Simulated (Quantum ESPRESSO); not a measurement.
Electronic-structure run of Ru (part 1 of 3)

- system: Ru (P6₃/mmc, 2 atoms in the cell)
- method: Kohn-Sham DFT of a periodic cell, PBEsol, spin-orbit coupling, PseudoDojo 0.4 FR PBEsol standard, no spin polarisation (Quantum ESPRESSO 7.5)

The structure derives from an entry of the Crystallography Open Database.

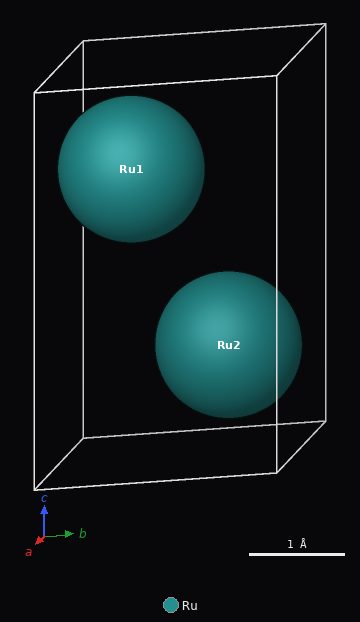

The structure (spheres-only view of the cell of the calculation, seen slightly off an axis; atoms are numbered from 1 in the order of the input). An atom can appear more than once, as a periodic image.

Input file:
```
&CONTROL
  calculation = 'scf'
  prefix = 'pwscf'
  outdir = './tmp'
  pseudo_dir = './pseudo'
  tprnfor = .true.
  tstress = .true.
  disk_io = 'low'
/
&SYSTEM
  ibrav = 0
  nat = 2
  ntyp = 1
  ecutwfc = 84
  nbnd = 48
  occupations = 'smearing'
  smearing = 'fd'
  degauss = 0.00367493
  noncolin = .true.
  lspinorb = .true.
/
&ELECTRONS
  conv_thr = 4d-10
  electron_maxstep = 120
  mixing_beta = 0.5
/
ATOMIC_SPECIES
Ru   101.0700 Ru.upf
CELL_PARAMETERS angstrom
   2.7058000000    0.0000000000    0.0000000000
  -1.3529000000    2.3432915376    0.0000000000
   0.0000000000    0.0000000000    4.2819000000
ATOMIC_POSITIONS angstrom
Ru     1.3529000001    0.7810971791    3.2114250000
Ru    -0.0000000001    1.5621943585    1.0704750000
K_POINTS automatic
11 11 6 0 0 0
```

File bands.in:
```
&CONTROL
  calculation = 'bands'
  prefix = 'pwscf'
  outdir = './tmp'
  pseudo_dir = './pseudo'
  disk_io = 'low'
  verbosity = 'high'
/
&SYSTEM
  ibrav = 0
  nat = 2
  ntyp = 1
  ecutwfc = 84
  nbnd = 48
  occupations = 'smearing'
  smearing = 'fd'
  degauss = 0.00367493
  noncolin = .true.
  lspinorb = .true.
/
&ELECTRONS
  conv_thr = 1d-08
  electron_maxstep = 120
  mixing_beta = 0.5
  diago_full_acc = .true.
/
ATOMIC_SPECIES
Ru   101.0700 Ru.upf
CELL_PARAMETERS angstrom
   2.7058000000    0.0000000000    0.0000000000
  -1.3529000000    2.3432915376    0.0000000000
   0.0000000000    0.0000000000    4.2819000000
ATOMIC_POSITIONS angstrom
Ru     1.3529000001    0.7810971791    3.2114250000
Ru    -0.0000000001    1.5621943585    1.0704750000
K_POINTS crystal
60
 0.0000000000  0.0000000000  0.0000000000 1
 0.0714285714  0.0000000000  0.0000000000 1
 0.1428571429  0.0000000000  0.0000000000 1
 0.2142857143  0.0000000000  0.0000000000 1
 0.2857142857  0.0000000000  0.0000000000 1
 0.3571428571  0.0000000000  0.0000000000 1
 0.4285714286  0.0000000000  0.0000000000 1
 0.5000000000  0.0000000000  0.0000000000 1
 0.4583333333  0.0833333333  0.0000000000 1
 0.4166666667  0.1666666667  0.0000000000 1
 0.3750000000  0.2500000000  0.0000000000 1
 0.3333333333  0.3333333333  0.0000000000 1
 0.2962962963  0.2962962963  0.0000000000 1
 0.2592592593  0.2592592593  0.0000000000 1
 0.2222222222  0.2222222222  0.0000000000 1
 0.1851851852  0.1851851852  0.0000000000 1
 0.1481481481  0.1481481481  0.0000000000 1
 0.1111111111  0.1111111111  0.0000000000 1
 0.0740740741  0.0740740741  0.0000000000 1
 0.0370370370  0.0370370370  0.0000000000 1
 0.0000000000  0.0000000000  0.0000000000 1
 0.0000000000  0.0000000000  0.1250000000 1
 0.0000000000  0.0000000000  0.2500000000 1
 0.0000000000  0.0000000000  0.3750000000 1
 0.0000000000  0.0000000000  0.5000000000 1
 0.0625000000  0.0000000000  0.5000000000 1
 0.1250000000  0.0000000000  0.5000000000 1
 0.1875000000  0.0000000000  0.5000000000 1
 0.2500000000  0.0000000000  0.5000000000 1
 0.3125000000  0.0000000000  0.5000000000 1
 0.3750000000  0.0000000000  0.5000000000 1
 0.4375000000  0.0000000000  0.5000000000 1
 0.5000000000  0.0000000000  0.5000000000 1
 0.4666666667  0.0666666667  0.5000000000 1
 0.4333333333  0.1333333333  0.5000000000 1
 0.4000000000  0.2000000000  0.5000000000 1
 0.3666666667  0.2666666667  0.5000000000 1
 0.3333333333  0.3333333333  0.5000000000 1
 0.3030303030  0.3030303030  0.5000000000 1
 0.2727272727  0.2727272727  0.5000000000 1
 0.2424242424  0.2424242424  0.5000000000 1
 0.2121212121  0.2121212121  0.5000000000 1
 0.1818181818  0.1818181818  0.5000000000 1
 0.1515151515  0.1515151515  0.5000000000 1
 0.1212121212  0.1212121212  0.5000000000 1
 0.0909090909  0.0909090909  0.5000000000 1
 0.0606060606  0.0606060606  0.5000000000 1
 0.0303030303  0.0303030303  0.5000000000 1
 0.0000000000  0.0000000000  0.5000000000 1
 0.5000000000  0.0000000000  0.5000000000 1
 0.5000000000  0.0000000000  0.4000000000 1
 0.5000000000  0.0000000000  0.3000000000 1
 0.5000000000  0.0000000000  0.2000000000 1
 0.5000000000  0.0000000000  0.1000000000 1
 0.5000000000  0.0000000000  0.0000000000 1
 0.3333333333  0.3333333333  0.0000000000 1
 0.3333333333  0.3333333333  0.1250000000 1
 0.3333333333  0.3333333333  0.2500000000 1
 0.3333333333  0.3333333333  0.3750000000 1
 0.3333333333  0.3333333333  0.5000000000 1
```

Hardware: 1 thread of AMD EPYC (Zen 3), 24 GiB of memory available, shared host.

Launched with:
```bash
OMP_NUM_THREADS=1 pw.x -in pw.in > pw.out
OMP_NUM_THREADS=1 pw.x -in bands.in > bands.out
```

Log:
```
This program is part of the open-source Quantum ESPRESSO suite
     for quantum simulation of materials; please cite
         "P. Giannozzi et al., J. Phys.:Condens. Matter 21 395502 (2009);
         "P. Giannozzi et al., J. Phys.:Condens. Matter 29 465901 (2017);
         "P. Giannozzi et al., J. Chem. Phys. 152 154105 (2020);
          URL
     in publications or presentations arising from this work. More details at

     Message from routine setup:
     using ibrav=0 with symmetry is DISCOURAGED, use correct ibrav instead

     G-vector sticks info
     --------------------
     sticks:   dense  smooth     PW     G-vecs:    dense   smooth      PW
     Sum         595     595    187                18953    18953    3091

     Using Slab Decomposition

     bravais-lattice index     =            0
     lattice parameter (alat)  =       5.1132  a.u.
     unit-cell volume          =     183.2125 (a.u.)^3
     number of atoms/cell      =            2
     number of atomic types    =            1
     number of electrons       =        32.00
     number of Kohn-Sham states=           48
     kinetic-energy cutoff     =      84.0000  Ry
     charge density cutoff     =     336.0000  Ry
     scf convergence threshold =      4.0E-10
     mixing beta               =       0.5000
     number of iterations used =            8  plain     mixing
     Exchange-correlation= PBESOL
                           (   1   4  10   8   0   0   0)
     Non magnetic calculation with spin-orbit

     celldm(1)=   5.113221  celldm(2)=   0.000000  celldm(3)=   0.000000
     celldm(4)=   0.000000  celldm(5)=   0.000000  celldm(6)=   0.000000

     crystal axes: (cart. coord. in units of alat)
               a(1) = (   1.000000   0.000000   0.000000 )
               a(2) = (  -0.500000   0.866025   0.000000 )
               a(3) = (   0.000000   0.000000   1.582489 )

     reciprocal axes: (cart. coord. in units 2 pi/alat)
               b(1) = (  1.000000  0.577350 -0.000000 )
               b(2) = (  0.000000  1.154701  0.000000 )
               b(3) = (  0.000000 -0.000000  0.631916 )

     PseudoPot. # 1 for Ru read from file:
     Ru.upf
     Pseudo is Norm-conserving + core correction, Zval = 16.0
     Generated using ONCVPSP code by D. R. Hamann
     Using radial grid of 1584 points, 10 beta functions with:
                l(1) =   0
                l(2) =   0
                l(3) =   1
                l(4) =   1
                l(5) =   1
                l(6) =   1
                l(7) =   2
                l(8) =   2
                l(9) =   2
               l(10) =   2

     atomic species   valence    mass     pseudopotential
     Ru               16.00   101.07000     Ru( 1.00)

     24 Sym. Ops., with inversion, found (12 have fractional translation)

   Cartesian axes

     site n.     atom                  positions (alat units)
         1        Ru     tau(   1) = (   0.5000000   0.2886751   1.1868671  )
         2        Ru     tau(   2) = (  -0.0000000   0.5773503   0.3956224  )

     number of k points=    64  Fermi-Dirac smearing, width (Ry)=  0.0037
                       cart. coord. in units 2pi/alat
        k(    1) = (   0.0000000   0.0000000   0.0000000), wk =   0.0013774
        k(    2) = (   0.0000000   0.0000000   0.1053193), wk =   0.0027548
        k(    3) = (   0.0000000   0.0000000   0.2106386), wk =   0.0027548
        k(    4) = (   0.0000000   0.0000000  -0.3159579), wk =   0.0013774
        k(    5) = (   0.0000000   0.1049728   0.0000000), wk =   0.0082645
        k(    6) = (   0.0000000   0.1049728   0.1053193), wk =   0.0165289
        k(    7) = (   0.0000000   0.1049728   0.2106386), wk =   0.0165289
        k(    8) = (   0.0000000   0.1049728  -0.3159579), wk =   0.0082645
        k(    9) = (   0.0000000   0.2099456   0.0000000), wk =   0.0082645
        k(   10) = (   0.0000000   0.2099456   0.1053193), wk =   0.0165289
        k(   11) = (   0.0000000   0.2099456   0.2106386), wk =   0.0165289
        k(   12) = (   0.0000000   0.2099456  -0.3159579), wk =   0.0082645
        k(   13) = (   0.0000000   0.3149183   0.0000000), wk =   0.0082645
        k(   14) = (   0.0000000   0.3149183   0.1053193), wk =   0.0165289
        k(   15) = (   0.0000000   0.3149183   0.2106386), wk =   0.0165289
        k(   16) = (   0.0000000   0.3149183  -0.3159579), wk =   0.0082645
        k(   17) = (   0.0000000   0.4198911   0.0000000), wk =   0.0082645
        k(   18) = (   0.0000000   0.4198911   0.1053193), wk =   0.0165289
        k(   19) = (   0.0000000   0.4198911   0.2106386), wk =   0.0165289
        k(   20) = (   0.0000000   0.4198911  -0.3159579), wk =   0.0082645
        k(   21) = (   0.0000000   0.5248639   0.0000000), wk =   0.0082645
        k(   22) = (   0.0000000   0.5248639   0.1053193), wk =   0.0165289
        k(   23) = (   0.0000000   0.5248639   0.2106386), wk =   0.0165289
        k(   24) = (   0.0000000   0.5248639  -0.3159579), wk =   0.0082645
        k(   25) = (   0.0909091   0.1574592   0.0000000), wk =   0.0082645
        k(   26) = (   0.0909091   0.1574592   0.1053193), wk =   0.0165289
        k(   27) = (   0.0909091   0.1574592   0.2106386), wk =   0.0165289
        k(   28) = (   0.0909091   0.1574592  -0.3159579), wk =   0.0082645
        k(   29) = (   0.0909091   0.2624319   0.0000000), wk =   0.0165289
        k(   30) = (   0.0909091   0.2624319   0.1053193), wk =   0.0330579
        k(   31) = (   0.0909091   0.2624319   0.2106386), wk =   0.0330579
        k(   32) = (   0.0909091   0.2624319  -0.3159579), wk =   0.0165289
        k(   33) = (   0.0909091   0.3674047   0.0000000), wk =   0.0165289
        k(   34) = (   0.0909091   0.3674047   0.1053193), wk =   0.0330579
        k(   35) = (   0.0909091   0.3674047   0.2106386), wk =   0.0330579
        k(   36) = (   0.0909091   0.3674047  -0.3159579), wk =   0.0165289
        k(   37) = (   0.0909091   0.4723775   0.0000000), wk =   0.0165289
        k(   38) = (   0.0909091   0.4723775   0.1053193), wk =   0.0330579
        k(   39) = (   0.0909091   0.4723775   0.2106386), wk =   0.0330579
        k(   40) = (   0.0909091   0.4723775  -0.3159579), wk =   0.0165289
        k(   41) = (   0.0909091   0.5773503   0.0000000), wk =   0.0082645
        k(   42) = (   0.0909091   0.5773503   0.1053193), wk =   0.0165289
        k(   43) = (   0.0909091   0.5773503   0.2106386), wk =   0.0165289
        k(   44) = (   0.0909091   0.5773503  -0.3159579), wk =   0.0082645
        k(   45) = (   0.1818182   0.3149183   0.0000000), wk =   0.0082645
        k(   46) = (   0.1818182   0.3149183   0.1053193), wk =   0.0165289
        k(   47) = (   0.1818182   0.3149183   0.2106386), wk =   0.0165289
        k(   48) = (   0.1818182   0.3149183  -0.3159579), wk =   0.0082645
        k(   49) = (   0.1818182   0.4198911   0.0000000), wk =   0.0165289
        k(   50) = (   0.1818182   0.4198911   0.1053193), wk =   0.0330579
        k(   51) = (   0.1818182   0.4198911   0.2106386), wk =   0.0330579
        k(   52) = (   0.1818182   0.4198911  -0.3159579), wk =   0.0165289
        k(   53) = (   0.1818182   0.5248639   0.0000000), wk =   0.0165289
        k(   54) = (   0.1818182   0.5248639   0.1053193), wk =   0.0330579
        k(   55) = (   0.1818182   0.5248639   0.2106386), wk =   0.0330579
        k(   56) = (   0.1818182   0.5248639  -0.3159579), wk =   0.0165289
        k(   57) = (   0.2727273   0.4723775   0.0000000), wk =   0.0082645
        k(   58) = (   0.2727273   0.4723775   0.1053193), wk =   0.0165289
        k(   59) = (   0.2727273   0.4723775   0.2106386), wk =   0.0165289
        k(   60) = (   0.2727273   0.4723775  -0.3159579), wk =   0.0082645
        k(   61) = (   0.2727273   0.5773503   0.0000000), wk =   0.0082645
        k(   62) = (   0.2727273   0.5773503   0.1053193), wk =   0.0165289
        k(   63) = (   0.2727273   0.5773503   0.2106386), wk =   0.0165289
        k(   64) = (   0.2727273   0.5773503  -0.3159579), wk =   0.0082645

     Dense  grid:    18953 G-vectors     FFT dimensions: (  30,  30,  48)

     Initial potential from superposition of free atoms

     starting charge      31.9986, renormalised to      32.0000
     Starting wfcs are   40 randomized atomic wfcs +    8 random wfcs

     Self-consistent Calculation

     iteration #  1     ecut=    84.00 Ry     beta= 0.50
     Davidson diagonalization with overlap
     ethr =  1.00E-02,  avg # of iterations =  4.3

     Threshold (ethr) on eigenvalues was too large:
     Diagonalizing with lowered threshold

     Davidson diagonalization with overlap
     ethr =  8.98E-04,  avg # of iterations =  1.2

     total energy              =    -404.01031688 Ry
     estimated scf accuracy    <       0.29329225 Ry

     iteration #  2     ecut=    84.00 Ry     beta= 0.50
     Davidson diagonalization with overlap
     ethr =  9.17E-04,  avg # of iterations =  2.1

     total energy              =    -404.07601754 Ry
     estimated scf accuracy    <       0.00790042 Ry

     iteration #  3     ecut=    84.00 Ry     beta= 0.50
     Davidson diagonalization with overlap
     ethr =  2.47E-05,  avg # of iterations =  4.2

     total energy              =    -404.07672972 Ry
     estimated scf accuracy    <       0.00109750 Ry

     iteration #  4     ecut=    84.00 Ry     beta= 0.50
     Davidson diagonalization with overlap
     ethr =  3.43E-06,  avg # of iterations =  3.1

     total energy              =    -404.07681415 Ry
     estimated scf accuracy    <       0.00003386 Ry

     iteration #  5     ecut=    84.00 Ry     beta= 0.50
     Davidson diagonalization with overlap
     ethr =  1.06E-07,  avg # of iterations =  2.0

     total energy              =    -404.07681951 Ry
     estimated scf accuracy    <       0.00000146 Ry

     iteration #  6     ecut=    84.00 Ry     beta= 0.50
     Davidson diagonalization with overlap
     ethr =  4.55E-09,  avg # of iterations =  2.3

     total energy              =    -404.07681984 Ry
     estimated scf accuracy    <       0.00000014 Ry

     iteration #  7     ecut=    84.00 Ry     beta= 0.50
     Davidson diagonalization with overlap
     ethr =  4.40E-10,  avg # of iterations =  1.1

     total energy              =    -404.07681984 Ry
     estimated scf accuracy    <       0.00000002 Ry

     iteration #  8     ecut=    84.00 Ry     beta= 0.50
     Davidson diagonalization with overlap
     ethr =  5.75E-11,  avg # of iterations =  2.0

     End of self-consistent calculation

          k = 0.0000 0.0000 0.0000 (  2369 PWs)   bands (ev):

   -49.4566 -49.4566 -49.2500 -49.2500 -21.7528 -21.7528 -21.2652 -21.2652
   -18.5790 -18.5790 -17.9596 -17.9596 -17.7763 -17.7763 -17.7466 -17.7466
    15.5060  15.5060  17.3226  17.3226  20.8316  20.8316  21.0921  21.0921
    21.1096  21.1096  21.4894  21.4894  21.7881  21.7881  22.1395  22.1395
    22.2826  22.2826  24.6884  24.6884  24.7888  24.7888  24.8674  24.8674
    33.8542  33.8542  38.6007  38.6007  41.1858  41.1858  41.8108  41.8108

          k = 0.0000 0.0000 0.1053 (  2381 PWs)   bands (ev):

   -49.4430 -49.4430 -49.2641 -49.2641 -21.7170 -21.7170 -21.2949 -21.2949
   -18.5299 -18.5299 -17.9475 -17.9475 -17.8092 -17.8092 -17.7887 -17.7887
    15.8135  15.8135  17.4210  17.4210  20.7014  20.7014  20.8744  20.8744
    21.0112  21.0112  21.3361  21.3361  21.6001  21.6001  22.5491  22.5491
    22.6450  22.6450  23.8338  23.8338  24.7138  24.7138  24.8617  24.8617
    35.1265  35.1265  38.1125  38.1125  40.9993  40.9993  42.2432  42.2432

          k = 0.0000 0.0000 0.2106 (  2406 PWs)   bands (ev):

   -49.4056 -49.4056 -49.3023 -49.3023 -21.6217 -21.6217 -21.3780 -21.3780
   -18.3909 -18.3909 -17.9751 -17.9751 -17.9142 -17.9142 -17.8225 -17.8225
    16.6222  16.6222  17.6070  17.6070  20.5923  20.5923  20.6473  20.6473
    20.8169  20.8169  20.9936  20.9936  21.2097  21.2097  22.0590  22.0590
    23.3376  23.3376  23.4083  23.4083  24.5847  24.5847  24.6900  24.6900
    37.7339  37.7339  37.8040  37.8040  39.8265  39.8265  43.2308  43.2308

          k = 0.0000 0.0000-0.3160 (  2388 PWs)   bands (ev):

   -49.3542 -49.3542 -49.3542 -49.3542 -21.4968 -21.4968 -21.4968 -21.4968
   -18.1897 -18.1897 -18.1897 -18.1897 -17.8684 -17.8684 -17.8684 -17.8684
    17.4441  17.4441  17.4441  17.4441  20.6971  20.6971  20.6971  20.6971
    20.7799  20.7799  20.7799  20.7799  20.9279  20.9279  20.9279  20.9279
    24.1010  24.1010  24.1010  24.1010  24.1781  24.1781  24.1781  24.1781
    38.1438  38.1438  38.1438  38.1438  41.4974  41.4974  41.4974  41.4974

          k = 0.0000 0.1050 0.0000 (  2379 PWs)   bands (ev):
```

The PBEsol band structure with spin-orbit coupling behind this (2 atoms in its input) took 3.4 min of wall time on one thread of AMD EPYC 7B13 (Zen 3). The machine was shared with other jobs.
